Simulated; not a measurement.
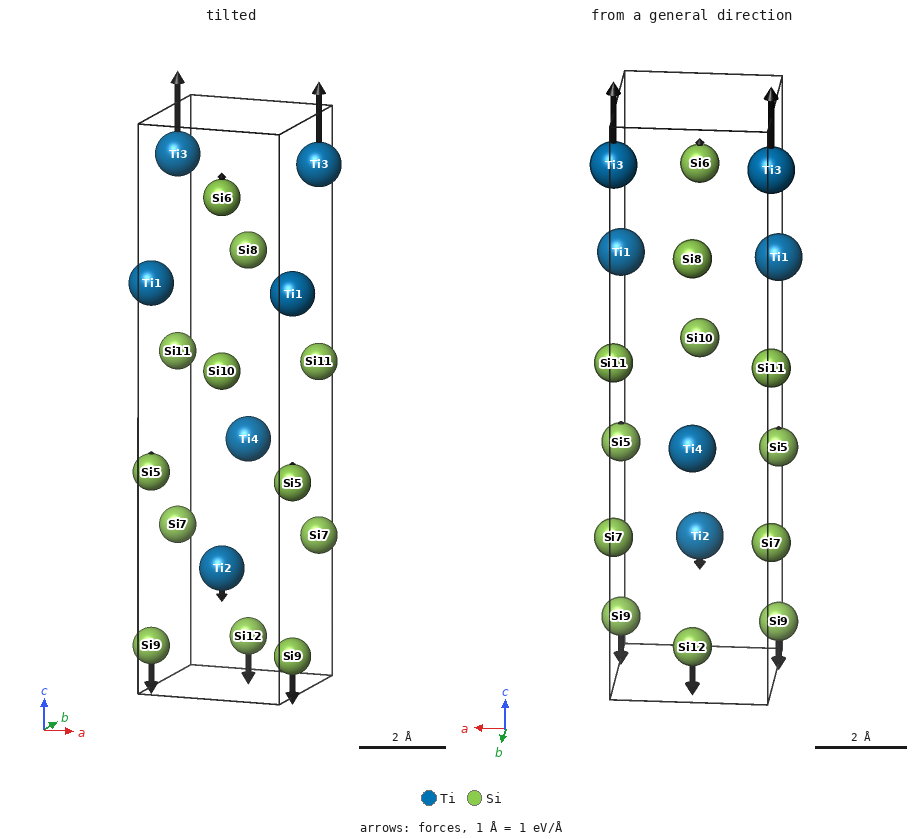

An orthographic spheres-only view of the structure, slightly off an axis and from a general direction. The simulation cell is outlined; an atom on or near a face, edge or corner is repeated at each equivalent position. The arrows are the computed forces on the atoms.

System: TiSi$_{2}$. Theory: DFT PBEsol, scalar-relativistic, plane waves, PAW. Numerical settings: plane waves up to 420 eV, k-grid 13×13×4, Gaussian smearing of 0.15 eV, no spin polarisation.

> Is this an equilibrium geometry?

No. The atoms still feel forces of up to about 1.5 eV/Å, far above a usual threshold of 0.01 to 0.03 eV/Å.

> Where does the largest force act?

Ti3, about 1.5 eV/Å.

The structure comes from a structure listed in the Materials Project. The crystal was then opened or pressed together across a cut. A calculation with the program used it as input.

A run of the PBEsol single point behind this (12 atoms in its input) took 51 s of wall time on 2 threads of Arm Neoverse V2, with a peak memory of 1.1 GiB. The host was shared, and the program was a development build.
